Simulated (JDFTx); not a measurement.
## Geometry relaxation, with input and output: AlCu (part 2 of 2)

The same run, continued: AlCu (Pm-3m, 2 atoms in the cell); Kohn-Sham DFT of a periodic cell, SCAN, SG15-PBE-1.2, no spin polarisation (JDFTx 1.7.0 (patched build)); cutoff 1360.57 eV, 3×3×3 k-mesh, fermi-dirac of 0.05 eV. The structure derives from a Materials Project entry. The settings are looser than a standard set-up, so the numbers are not reference values.

Geometry of the input (Å; fractional positions):
```
2.9975  0.0000  0.0000
0.0000  2.9975  0.0000
0.0000  0.0000  2.9975
Cu 0.5000  0.5000  0.5000
Al 0.0000  0.0000  0.0000
```

Output, continued
```
-------- Electronic minimization -----------
Will mix electronic and kinetic density at each iteration.
	FillingsUpdate:  mu: +0.555376811  nElectrons: 30.000000
	FillingsUpdate:  mu: +0.554819298  nElectrons: 30.000000
SCF: Cycle:  0   F: -251.801042640092362   dF: +1.078e-05   |Residual|: 4.219e-02   |deigs|: 2.691e-07
	FillingsUpdate:  mu: +0.555291627  nElectrons: 30.000000
SCF: Cycle:  1   F: -251.801049569662553   dF: -6.930e-06   |Residual|: 1.659e-02   |deigs|: 1.126e-03
	FillingsUpdate:  mu: +0.555050141  nElectrons: 30.000000
SCF: Cycle:  2   F: -251.801059735652387   dF: -1.017e-05   |Residual|: 5.654e-03   |deigs|: 5.755e-04
	FillingsUpdate:  mu: +0.555087871  nElectrons: 30.000000
SCF: Cycle:  3   F: -251.801059983072463   dF: -2.474e-07   |Residual|: 1.180e-03   |deigs|: 9.934e-05
	FillingsUpdate:  mu: +0.555093586  nElectrons: 30.000000
SCF: Cycle:  4   F: -251.801059997321346   dF: -1.425e-08   |Residual|: 3.595e-04   |deigs|: 1.456e-05
	FillingsUpdate:  mu: +0.555096556  nElectrons: 30.000000
SCF: Cycle:  5   F: -251.801060002278831   dF: -4.957e-09   |Residual|: 7.780e-05   |deigs|: 5.524e-06
	FillingsUpdate:  mu: +0.555096577  nElectrons: 30.000000
SCF: Cycle:  6   F: -251.801060003685876   dF: -1.407e-09   |Residual|: 5.395e-05   |deigs|: 2.434e-06
	FillingsUpdate:  mu: +0.555096255  nElectrons: 30.000000
SCF: Cycle:  7   F: -251.801060004177941   dF: -4.921e-10   |Residual|: 2.574e-05   |deigs|: 2.580e-06
	FillingsUpdate:  mu: +0.555096360  nElectrons: 30.000000
SCF: Cycle:  8   F: -251.801060004238934   dF: -6.099e-11   |Residual|: 1.790e-05   |deigs|: 2.952e-07
SCF: Converged (|Delta E|<1.000000e-09 for 2 iters).

Setting wave functions to eigenvectors of Hamiltonian
LatticeMinimize: 	Wolfe criterion not satisfied: alpha: 1  (E-E0)/|gdotd0|: -0.967038  gdotd/gdotd0: 0.933354 (taking cubic step)

-------- Electronic minimization -----------
Will mix electronic and kinetic density at each iteration.
	FillingsUpdate:  mu: +0.555096360  nElectrons: 30.000000
	FillingsUpdate:  mu: +0.553983709  nElectrons: 30.000000
SCF: Cycle:  0   F: -251.800992879763641   dF: +4.388e-05   |Residual|: 8.530e-02   |deigs|: 1.123e-06
	FillingsUpdate:  mu: +0.554943671  nElectrons: 30.000000
SCF: Cycle:  1   F: -251.801017103362994   dF: -2.422e-05   |Residual|: 3.451e-02   |deigs|: 2.280e-03
	FillingsUpdate:  mu: +0.554440743  nElectrons: 30.000000
[... 6 further cycles ...]
SCF: Cycle:  8   F: -251.801063025041145   dF: -3.558e-10   |Residual|: 3.775e-05   |deigs|: 9.678e-07
	FillingsUpdate:  mu: +0.554536568  nElectrons: 30.000000
SCF: Cycle:  9   F: -251.801063025219406   dF: -1.783e-10   |Residual|: 1.716e-05   |deigs|: 8.294e-07
SCF: Converged (|Delta E|<1.000000e-09 for 2 iters).

Setting wave functions to eigenvectors of Hamiltonian
# Lattice vectors:
R =
[      5.66674            0            0  ]
[            0      5.66674            0  ]
[            0            0      5.66674  ]
unit cell volume = 181.97

# Strain tensor in Cartesian coordinates:
[  0.000400598            0            0  ]
[            0  0.000400598            0  ]
[            0            0  0.000400598  ]

# Stress tensor in Cartesian coordinates [Eh/a0^3]:
[ -1.94505e-05            0            0  ]
[            0 -1.94505e-05            0  ]
[            0            0 -1.94505e-05  ]

# Ionic positions in lattice coordinates:
ion Cu   0.500000000000000   0.500000000000000   0.500000000000000 1
ion Al   0.000000000000000   0.000000000000000   0.000000000000000 1

# Forces in Cartesian coordinates:
force Cu   0.000000000000000  -0.000000000000000   0.000000000000000 1
force Al  -0.000000000000000   0.000000000000000  -0.000000000000000 1

# Energy components:
   Eewald =     -150.2439274977561467
       EH =       77.6668547105663265
     Eloc =     -189.8801940820851542
      Enl =      -77.0933288308544604
      Exc =      -25.2955872109373416
       KE =      113.0467568649856247
-------------------------------------
     Etot =     -251.7994260460811233
       TS =        0.0016369791382883
-------------------------------------
        F =     -251.8010630252194062

LatticeMinimize: Iter:   1  F: -251.801063025219406  |grad|_K:  1.082e-03  alpha:  3.000e+00  linmin: -1.000e+00

-------- Electronic minimization -----------
Will mix electronic and kinetic density at each iteration.
	FillingsUpdate:  mu: +0.554536568  nElectrons: 30.000000
	FillingsUpdate:  mu: +0.546881209  nElectrons: 30.000000
SCF: Cycle:  0   F: -251.797881350877617   dF: +1.940e-03   |Residual|: 5.833e-01   |deigs|: 5.368e-05
	FillingsUpdate:  mu: +0.553367221  nElectrons: 30.000000
SCF: Cycle:  1   F: -251.798840675665531   dF: -9.593e-04   |Residual|: 2.528e-01   |deigs|: 1.548e-02
	FillingsUpdate:  mu: +0.549894406  nElectrons: 30.000000
[... 8 further cycles ...]
SCF: Cycle: 10   F: -251.801073031900017   dF: -6.324e-10   |Residual|: 9.163e-05   |deigs|: 1.518e-06
	FillingsUpdate:  mu: +0.550672359  nElectrons: 30.000000
SCF: Cycle: 11   F: -251.801073032125203   dF: -2.252e-10   |Residual|: 4.968e-05   |deigs|: 8.767e-07
SCF: Converged (|Delta E|<1.000000e-09 for 2 iters).

Setting wave functions to eigenvectors of Hamiltonian
# Lattice vectors:
R =
[       5.6772            0            0  ]
[            0       5.6772            0  ]
[            0            0       5.6772  ]
unit cell volume = 182.98

# Strain tensor in Cartesian coordinates:
[   0.00224744            0            0  ]
[            0   0.00224744            0  ]
[            0            0   0.00224744  ]

# Stress tensor in Cartesian coordinates [Eh/a0^3]:
[ -7.63771e-07            0            0  ]
[            0 -7.63771e-07            0  ]
[            0            0 -7.63771e-07  ]

# Ionic positions in lattice coordinates:
ion Cu   0.500000000000000   0.500000000000000   0.500000000000000 1
ion Al   0.000000000000000   0.000000000000000   0.000000000000000 1

# Forces in Cartesian coordinates:
force Cu   0.000000000000000   0.000000000000000  -0.000000000000000 1
force Al  -0.000000000000000  -0.000000000000000  -0.000000000000000 1

# Energy components:
   Eewald =     -149.9670727343512340
       EH =       77.8486315690859811
     Eloc =     -190.3356629024184201
      Enl =      -77.0930153220065364
      Exc =      -25.2928278557713675
       KE =      113.0404406662783146
-------------------------------------
     Etot =     -251.7995065791832303
       TS =        0.0015664529419834
-------------------------------------
        F =     -251.8010730321252026

LatticeMinimize: Iter:   2  F: -251.801073032125203  |grad|_K:  4.273e-05  alpha:  1.000e+00  linmin: -1.000e+00

-------- Electronic minimization -----------
Will mix electronic and kinetic density at each iteration.
	FillingsUpdate:  mu: +0.550672359  nElectrons: 30.000000
	FillingsUpdate:  mu: +0.550372401  nElectrons: 30.000000
SCF: Cycle:  0   F: -251.801068054141922   dF: +3.100e-06   |Residual|: 2.260e-02   |deigs|: 7.707e-08
	FillingsUpdate:  mu: +0.550628732  nElectrons: 30.000000
SCF: Cycle:  1   F: -251.801070066788157   dF: -2.013e-06   |Residual|: 8.854e-03   |deigs|: 6.036e-04
	FillingsUpdate:  mu: +0.550497907  nElectrons: 30.000000
[... 4 further cycles ...]
SCF: Cycle:  6   F: -251.801073037586718   dF: -4.178e-10   |Residual|: 2.734e-05   |deigs|: 1.346e-06
	FillingsUpdate:  mu: +0.550522307  nElectrons: 30.000000
SCF: Cycle:  7   F: -251.801073037732209   dF: -1.455e-10   |Residual|: 1.315e-05   |deigs|: 1.376e-06
SCF: Converged (|Delta E|<1.000000e-09 for 2 iters).

Setting wave functions to eigenvectors of Hamiltonian
# Lattice vectors:
R =
[      5.67761            0            0  ]
[            0      5.67761            0  ]
[            0            0      5.67761  ]
unit cell volume = 183.019

# Strain tensor in Cartesian coordinates:
[   0.00231903            0            0  ]
[            0   0.00231903            0  ]
[            0            0   0.00231903  ]

# Stress tensor in Cartesian coordinates [Eh/a0^3]:
[  2.63882e-07            0            0  ]
[            0  2.63882e-07            0  ]
[            0            0  2.63882e-07  ]

# Ionic positions in lattice coordinates:
ion Cu   0.500000000000000   0.500000000000000   0.500000000000000 1
ion Al   0.000000000000000   0.000000000000000   0.000000000000000 1

# Forces in Cartesian coordinates:
force Cu  -0.000000000000000   0.000000000000000  -0.000000000000000 1
force Al   0.000000000000000  -0.000000000000000  -0.000000000000000 1

# Energy components:
   Eewald =     -149.9563617915554801
       EH =       77.8557142244437728
     Eloc =     -190.3533402490058961
      Enl =      -77.0930298188891641
      Exc =      -25.2927263725361833
       KE =      113.0402347462414809
-------------------------------------
     Etot =     -251.7995092613015231
       TS =        0.0015637764306943
-------------------------------------
        F =     -251.8010730377322091

LatticeMinimize: Iter:   3  F: -251.801073037732209  |grad|_K:  1.477e-05  alpha:  1.000e+00  linmin:  1.000e+00

-------- Electronic minimization -----------
Will mix electronic and kinetic density at each iteration.
	FillingsUpdate:  mu: +0.550522307  nElectrons: 30.000000
	FillingsUpdate:  mu: +0.550594665  nElectrons: 30.000000
SCF: Cycle:  0   F: -251.801072752317168   dF: +1.768e-07   |Residual|: 5.433e-03   |deigs|: 4.483e-09
	FillingsUpdate:  mu: +0.550533188  nElectrons: 30.000000
SCF: Cycle:  1   F: -251.801072870731218   dF: -1.184e-07   |Residual|: 2.110e-03   |deigs|: 1.448e-04
	FillingsUpdate:  mu: +0.550564453  nElectrons: 30.000000
[... 2 further cycles ...]
SCF: Cycle:  4   F: -251.801073038918702   dF: -2.593e-10   |Residual|: 4.561e-05   |deigs|: 1.981e-06
	FillingsUpdate:  mu: +0.550558570  nElectrons: 30.000000
SCF: Cycle:  5   F: -251.801073038987738   dF: -6.904e-11   |Residual|: 9.886e-06   |deigs|: 7.006e-07
SCF: Converged (|Delta E|<1.000000e-09 for 2 iters).

Setting wave functions to eigenvectors of Hamiltonian
# Lattice vectors:
R =
[      5.67751            0            0  ]
[            0      5.67751            0  ]
[            0            0      5.67751  ]
unit cell volume = 183.009

# Strain tensor in Cartesian coordinates:
[   0.00230177            0            0  ]
[            0   0.00230177            0  ]
[            0            0   0.00230177  ]

# Stress tensor in Cartesian coordinates [Eh/a0^3]:
[  1.31422e-07            0            0  ]
[            0  1.31422e-07            0  ]
[            0            0  1.31422e-07  ]

# Ionic positions in lattice coordinates:
ion Cu   0.500000000000000   0.500000000000000   0.500000000000000 1
ion Al   0.000000000000000   0.000000000000000   0.000000000000000 1

# Forces in Cartesian coordinates:
force Cu  -0.000000000000000   0.000000000000000   0.000000000000000 1
force Al   0.000000000000000  -0.000000000000000   0.000000000000000 1

# Energy components:
   Eewald =     -149.9589444329061507
       EH =       77.8540218298627025
     Eloc =     -190.3490943195924672
      Enl =      -77.0930346209492399
      Exc =      -25.2927530741685231
       KE =      113.0402960133374393
-------------------------------------
     Etot =     -251.7995086044162178
       TS =        0.0015644345715302
-------------------------------------
        F =     -251.8010730389877381

LatticeMinimize: Iter:   4  F: -251.801073038987738  |grad|_K:  7.354e-06  alpha:  1.000e+00  linmin: -1.000e+00
LatticeMinimize: Converged (|Delta F|<1.000000e-06 for 2 iters).

Dumping 'run.eigStats' ...
	eMin: -3.781218 at state 0 ( [ +0.000000 +0.000000 +0.000000 ] spin 0 )
	HOMO: +0.549308 at state 2 ( [ +0.000000 +0.333333 +0.333333 ] spin 0 )
	mu  : +0.550559
	LUMO: +0.555469 at state 3 ( [ +0.333333 +0.333333 +0.333333 ] spin 0 )
	eMax: +1.292590 at state 3 ( [ +0.333333 +0.333333 +0.333333 ] spin 0 )
	HOMO-LUMO gap: +0.006160
	Optical gap  : +0.151944 at state 3 ( [ +0.333333 +0.333333 +0.333333 ] spin 0 )
Done!
```

Trajectory as extended XYZ (Å, eV, eV/Å), 5 frames, from step=0 to step=4
```
2
Lattice="2.9975 0.0000 0.0000 0.0000 2.9975 0.0000 0.0000 0.0000 2.9975" Properties=species:S:1:pos:R:3:forces:R:3 step=0 energy=-6851.85586
Cu    1.4988    1.4988    1.4988    0.0000   0.0000   0.0000
Al    0.0000    0.0000    0.0000    0.0000   0.0000   0.0000
2
Lattice="2.9987 0.0000 0.0000 0.0000 2.9987 0.0000 0.0000 0.0000 2.9987" Properties=species:S:1:pos:R:3:forces:R:3 step=1 energy=-6851.85598
Cu    1.4994    1.4994    1.4994    0.0000   0.0000   0.0000
Al    0.0000    0.0000    0.0000    0.0000   0.0000   0.0000
2
Lattice="3.0042 0.0000 0.0000 0.0000 3.0042 0.0000 0.0000 0.0000 3.0042" Properties=species:S:1:pos:R:3:forces:R:3 step=2 energy=-6851.85626
Cu    1.5021    1.5021    1.5021    0.0000   0.0000   0.0000
Al    0.0000    0.0000    0.0000    0.0000   0.0000   0.0000
2
Lattice="3.0045 0.0000 0.0000 0.0000 3.0045 0.0000 0.0000 0.0000 3.0045" Properties=species:S:1:pos:R:3:forces:R:3 step=3 energy=-6851.85626
Cu    1.5022    1.5022    1.5022    0.0000   0.0000   0.0000
Al    0.0000    0.0000    0.0000    0.0000   0.0000   0.0000
2
Lattice="3.0044 0.0000 0.0000 0.0000 3.0044 0.0000 0.0000 0.0000 3.0044" Properties=species:S:1:pos:R:3:forces:R:3 step=4 energy=-6851.85626
Cu    1.5022    1.5022    1.5022    0.0000   0.0000   0.0000
Al    0.0000    0.0000    0.0000    0.0000   0.0000   0.0000
```

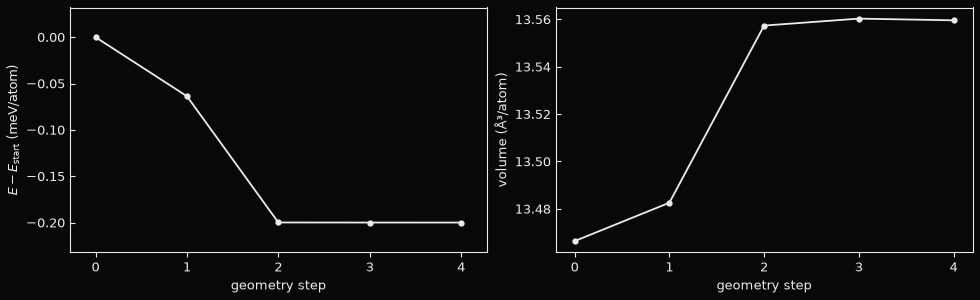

**Figure 1.** Progress of the relaxation, step by step (steps are counted from 0). No atom moves by more than 0.005 Å relative to the cell. Cell: a = b = c 2.998 → 3.004 Å (+0.2 %). Volume +0.7 %. Distances before and after: Cu1–Al2 2.596 → 2.602 Å. The space group stays Pm-3m (No. 221). After 4 geometry steps the energy has fallen by 0.2 meV per atom. All forces vanish by symmetry, so only the cell relaxes. (Atoms are counted from 1 in the order of the input.)

Results in brief

- outcome: converged
- space group (tolerance 0.01 Å): Pm-3m (221)
- electrons treated: 30
- free energy: −6851.8563 eV
- Fermi energy: 14.981 eV
- gap on the k-point mesh: none (metallic)
- pressure: 0.00 GPa
- final volume: 27.12 Å³
- largest force (length of the vector) at the end: under 0.001 eV/Å
- final cell: a = 3.004 Å, b = 3.004 Å, c = 3.004 Å, α = 90.00°, β = 90.00°, γ = 90.00°
- hardware: 1 thread of Arm Neoverse V1, 24 GiB of memory available, shared host

Settings chosen away from the usual ones: functional set to SCAN. The settings depart from the standard set-up of this series, which can bear on the numbers. Points of doubt noted for this run: coarse mesh; metagga forces on grid.
